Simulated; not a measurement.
This input was run:

```
crystal:
  lattice:
    - [3.5844906353, 0.0, 0.0]
    - [0.0, 3.5844906353, 0.0]
    - [0.0, 0.0, 5.1771259528]
  atoms:
    - { symbol: Zr, position: [0.0, 0.0, 0.0] }
    - { symbol: Zr, position: [0.5, 0.5, 0.5] }
    - { symbol: O, position: [0.0, 0.5, 0.2014806396] }
    - { symbol: O, position: [0.0, 0.5, 0.7014806396] }
    - { symbol: O, position: [0.5, 0.0, 0.2985193604] }
    - { symbol: O, position: [0.5, 0.0, 0.7985193604] }
basis:
  ecutwfc: 420
kpoints:
  mp_grid: { grid: [6, 6, 6] }
hamiltonian:
  xc: pbesol
scf:
  occupations: { method: gaussian, width: 0.02 }
output:
  eigenvalues: true
  states_by_energy: {}
checkpoint:
  read: start.run
  write: ck
  compress: false
  write_wavefunctions: false
  write_every: 100000
```

Command:
```bash
dft run input.yaml --threads 1 --pin off --max-ram 3072MiB --backend cpu --events-out ev --progress --plain --runs-dir out
```

What does rigid-band transport give for the Seebeck coefficient?

At 300 K and 10¹⁹ cm⁻³ the Seebeck coefficient is 595 μV/K for holes and −286 μV/K for electrons; the larger size for holes shows the larger density-of-states mass of the valence band. At 300 K it goes from 793 to 208 μV/K for holes and from −481 to −33 μV/K for electrons between 10¹⁸ cm⁻³ and 10²¹ cm⁻³, so its size falls as carriers are added. At 10¹⁹ cm⁻³ the hole value goes from 595 to 721 μV/K on heating to 900 K. The largest power factor over τ is for p type at 10²¹ cm⁻³ and 900 K, about 13 × 10¹¹ W m⁻¹ K⁻² s⁻¹.

The bands are interpolated from a finite k mesh, so the values are approximate.

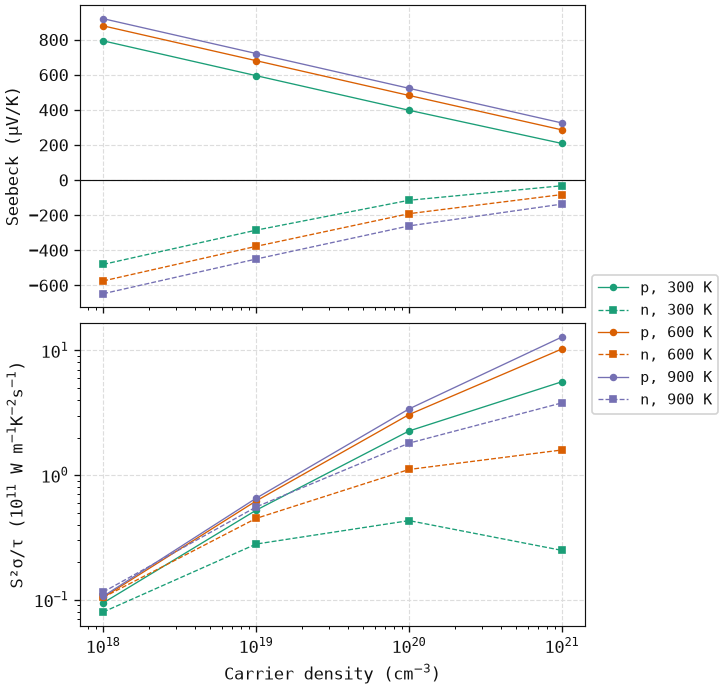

Seebeck coefficient and power factor over the relaxation time against doping (rigid bands, constant relaxation time, mean of three directions).

The calculation behind this (6 atoms in its input, 2 SCF iterations) took 2.7 min of wall time on one thread of AMD EPYC 9R45 (Zen 5), with a peak memory of 1 GiB. The host was shared, so the time is rough. The program was a development build.
